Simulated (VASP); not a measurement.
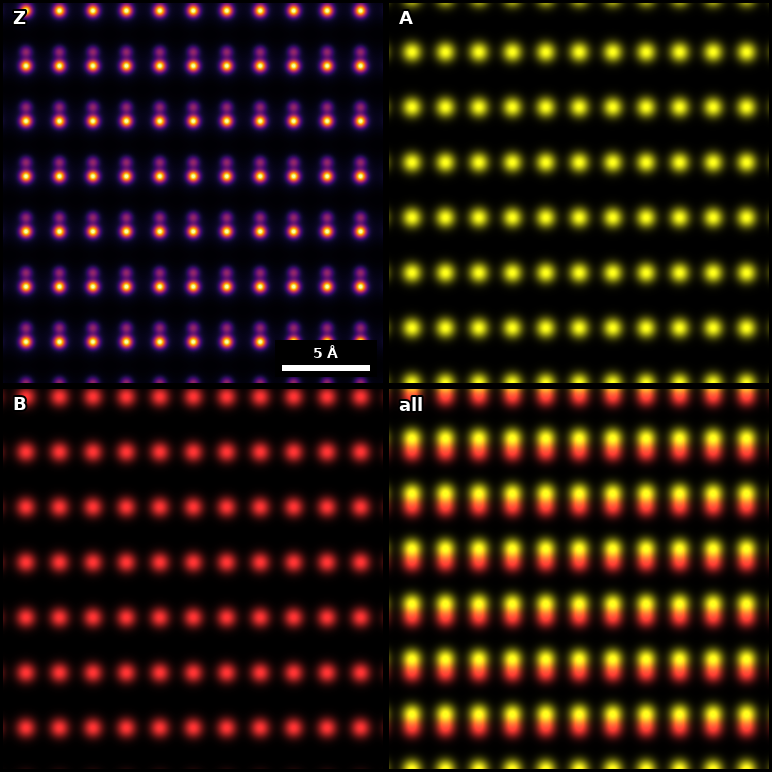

GaP (P6_3mc, No. 186) along [210]. Panel Z: The image is simulated as a sum over atoms of Z^1.7, blurred by a 0.50 Å probe (no channelling). The probe carries 25 % of its weight in a tail 2.5 times as wide. The display is stretched by a gamma of 0.8; percentages refer to the linear signal. The other panels are simulated element maps (the number of atoms of one element along the beam, blurred by 0.9 Å; each on its own scale, no channelling); the last overlays them. Atomic positions: the end point of a relaxation with VASP Kohn-Sham DFT of a periodic cell, rev-vdW-DF2, VASP PAW PBE potentials, recommended in VASP.

Space group P6_3mc (No. 186). a = 3.859 Å, b = 3.859 Å, c = 6.366 Å, α = 90.00°, β = 90.00°, γ = 120.00°
```json
{"atom": "Ga", "site": "2b", "symmetry": "3m.", "x": "0.3333", "y": "0.6667", "z": "0.0001"}
{"atom": "P", "site": "2b", "symmetry": "3m.", "x": "0.3333", "y": "0.6667", "z": "0.3739"}
```

### Which element does each lettered map show?

A: P, B: Ga. The projected cell (1.93 × 6.37 Å, 90°) holds 4 columns: 2 of Ga and 2 of P. No column is shared by two of the mapped elements.

Time and hardware: the rev-vdW-DF2 cell relaxation behind this (4 atoms in its input) needed 2.6 min of wall time on one MPI rank of AMD EPYC 9R45 (Zen 5). The command was `mpirun -np 1 vasp_std > vasp.out`. The host was shared with other jobs, which can slow a run.
